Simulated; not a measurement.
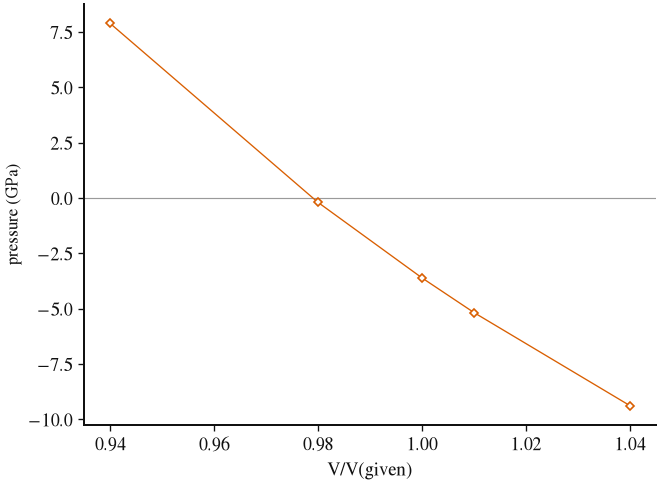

The figure shows the pressure against V/V(given).

Method: periodic Kohn-Sham DFT of a crystal at fixed atoms, scaled to the stated factor times the given cell; pressure positive in compression, energy less spherical unpolarised free atoms. Level: PBEsol.

> For which of these solids was it computed?
A. BaTiO₃, P4mm (No. 99), 12.9 Å³/atom
B. Ta, Im-3m (No. 229), 18.0 Å³/atom
C. Cd, P6_3/mmc (No. 194), 21.6 Å³/atom

A, BaTiO₃: pressure from −9.4 GPa to 7.9 GPa. The others give: Cd, pressure from −1.004 GPa to 2.420 GPa; Ta, pressure from −13.9 GPa to 9.7 GPa.

For BaTiO₃, limits of the calculation: field gradient without spin-orbit coupling on heavy atoms; no spin-orbit coupling on heavy atoms; the atomic fractions, and in a volume scan the shape, are frozen while scaling, which makes layered, chain and framework solids too stiff.

For Cd, limits of the calculation: PAW files made with PBE; field gradient without spin-orbit coupling on heavy atoms; no gap: field gradients move with the k mesh; the atomic fractions, and in a volume scan the shape, are frozen while scaling, which makes layered, chain and framework solids too stiff.

For Ta, limits of the calculation: PAW files made with PBE; no spin-orbit coupling on heavy atoms.

Run times: 14 timed runs behind this took 2.5 to 48 s of wall time each (median 5.9 s), on 1 to 2 threads of Arm Neoverse V2 or Intel Xeon Platinum 8488C (Sapphire Rapids). Launch command of the longest: `dft run input.yaml --threads 2 --pin off --max-ram 8192MiB --backend cpu --events-out ev --progress --plain --runs-dir out`. The hosts were shared, so the times are rough. The program was a development build.
